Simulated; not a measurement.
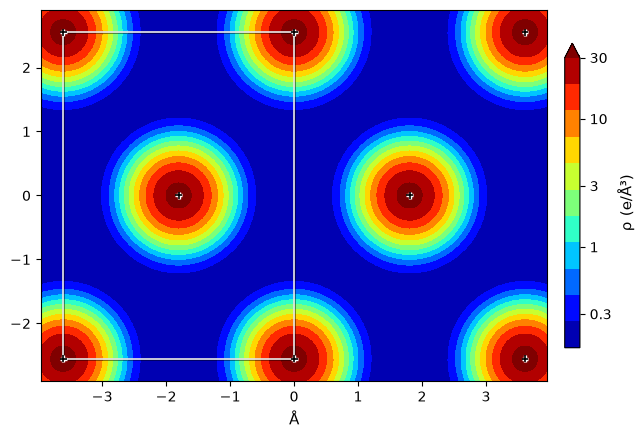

The valence electron density on a plane through atoms (crosses mark nuclei in the plane).

All numbers below come from Kohn-Sham DFT of a periodic cell, r2SCAN, built-in PAW.

Candidates:
A. Si, a = 2.60 Å, b = 2.60 Å, c = 2.45 Å, α = 90.00°, β = 90.00°, γ = 120.00°. Space group P6/mmm; a cell that goes back to a database of computed crystals (as listed there, or changed since), not necessarily the ambient phase; computed pressure about 5 GPa in this cell.
B. MgI$_{2}$, a = 4.14 Å, b = 4.14 Å, c = 6.88 Å, α = 90.00°, β = 90.00°, γ = 120.00°. Space group P-3m1.
C. Hf, a = 3.61 Å, b = 3.61 Å, c = 3.61 Å, α = 90.00°, β = 90.00°, γ = 90.00°. Space group Im-3m; computed pressure about −5 GPa in this cell.

Which system is this?

Answer. Candidate C: Hf on the (011̄) plane of the conventional cell, which holds Hf. Hf–Hf (3.13 Å): ρ is about 0.18 e/Å³ halfway.

Timing: 3 timed runs behind this (r2SCAN single point) took 7.9 to 30 s of wall time each, on 2 threads of Intel Xeon at 2.5 GHz (Skylake/Cascade Lake). The hosts were shared, so the times are rough. The program was a development build.
